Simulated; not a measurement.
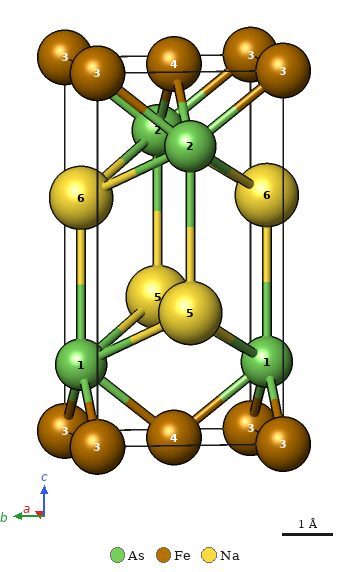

Starting structure of solid NaFeAs (built on the NaFeAs-type type). The picture is a ball-and-stick view of the cell of the calculation, seen from a free direction.

Case: volume × 1.020.

Computed with an electronic-structure code, DFT PBE, spin-orbit coupling, plane waves, PAW.

Input
```yaml
crystal:
  lattice:
    - [3.7986744322, 0.0, 0.0]
    - [0.0, 3.7986744322, 0.0]
    - [0.0, 0.0, 7.5562238068]
  atoms:
    - { symbol: As, position: [0.5, 0.0, 0.1990469944] }
    - { symbol: As, position: [0.0, 0.5, 0.8009530056] }
    - { symbol: Fe, position: [0.0, 0.0, 0.0], spin: 1.56, spin_axis: [0.0, 0.0, 1.0] }
    - { symbol: Fe, position: [0.5, 0.5, 0.0], spin: 1.56, spin_axis: [0.0, 0.0, 1.0] }
    - { symbol: Na, position: [0.0, 0.5, 0.3546499428] }
    - { symbol: Na, position: [0.5, 0.0, 0.6453500572] }
basis:
  ecutwfc: 420
  ecutrho_ratio: 4
kpoints:
  mp_grid: { grid: [8, 8, 4] }
hamiltonian:
  xc: pbe
scf:
  occupations: { method: gaussian, width: 0.05 }
output:
  forces: true
  stress: true
  eigenvalues: true
  populations: true
magnetization:
  noncollinear: true
  spin_orbit: true
relax:
  f_tol: 0.01
  max_steps: 40
  cell: { stress_tol: 0.1, fix: [volume] }
```

Command:
```bash
dft run input.yaml --threads 4 --pin off --max-ram 7168MiB --backend cpu --events-out ev --progress --plain --runs-dir out
```

> What does the optimiser find from here?

The energy falls by 4.9 meV per cell of the calculation in 2 accepted moves (3 points after the start). Largest force component: 0.099 eV/Å at the start, 0.0057 eV/Å at the end. Pressure: −1.36 GPa at the start and −0.60 GPa at the end. At 1 point the geometry stayed and the basis and grid were re-selected for the new cell (energy shift of less than 0.05 meV per cell of the calculation at most each time). The largest moves relative to the cell, 0.026 Å, are those of As1 and As2. As1 goes along −c. By element the largest moves are As 0.026 Å, Na 0.022 Å. Fe stays in place. The drawn cell changes at constant volume: a = b 3.799 → 3.779 Å (−0.5 %), c 7.556 → 7.634 Å (+1.0 %). Among the contacts that change: As1–Na6 3.372 → 3.455 Å, As1–Fe3 2.423 → 2.409 Å, As1–Na5 2.932 → 2.926 Å. The space group stays P4/nmm (No. 129).

The end point in the same view:

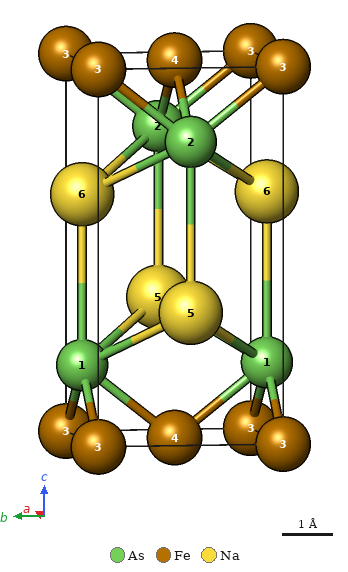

The PBE fixed-volume relaxation with spin-orbit coupling behind this (6 atoms in its input) took 3.7 min of wall time on 4 threads of Arm Neoverse V2, with a peak memory of 1.6 GiB. The host was shared, so the time is rough. The program was a development build.
